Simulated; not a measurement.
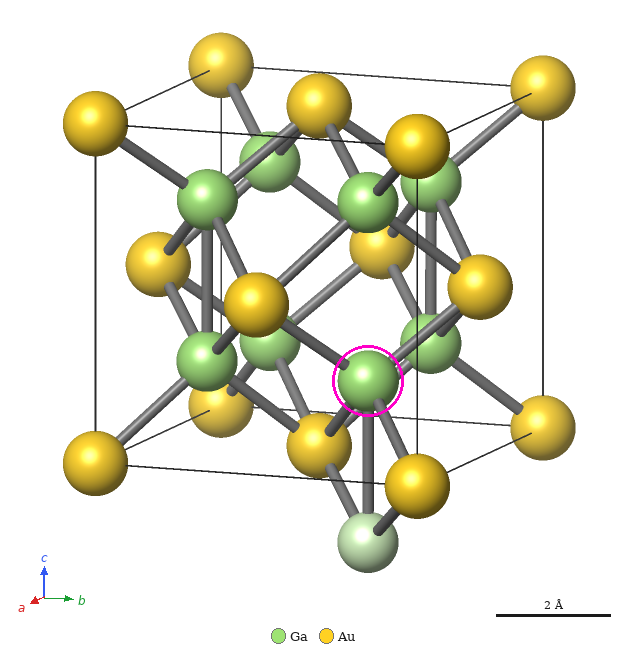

Shown here is a ball-and-stick view of the crystal, taken slightly off an axis. The parallelepiped is the drawn cell (a repeat of the simulation cell). The neighbours of the ringed atom that lie outside the box are added in fainter colours.

Edges and angles: a = 6.06 Å, b = 6.06 Å, c = 6.06 Å, α = 90.00°, β = 90.00°, γ = 90.00°.

The bonds drawn are Au–Ga up to 2.88 Å, Ga–Ga up to 2.95 Å (cut-off distances).

> Find the formula by counting the atoms in the cell.

Ga$_{2}$Au. The cell holds 8 Ga, 4 Au, counting shared atoms by their share.

> Which atom does the ring mark, and what are its neighbours?

It is a gallium atom, bonded to four Au and one Ga (about 2.6 Å to Au, 2.9 Å to Ga).

> Describe the connectivity.

The bonds build a three-dimensional framework.

> Which higher symmetry does the arrangement come close to?

Strictly the space group is Cm (No. 8, within 0.01 Å). It is a distorted form of a face-centred cubic structure, space group Fm-3m (No. 225) within 0.45 Å: fluorite (CaF₂ type).

The structure comes from a structure as deposited in the Crystallography Open Database. The cell was then strained or its atoms displaced on purpose. It went into a calculation with the program.

At this level of theory the run's own cell isn't at rest (force components up to 0.7 eV/Å), so its distances can differ from those at equilibrium, the more so the softer the solid.

Run time: the PBEsol single point behind this (3 atoms in its input) needed 73 s of wall time on one thread (processor not recorded). Launch command: `dft run input.yaml --threads 1 --pin off --max-ram 1331MiB --backend cpu --events-out ev --progress --plain --runs-dir out`. The program was a development build.
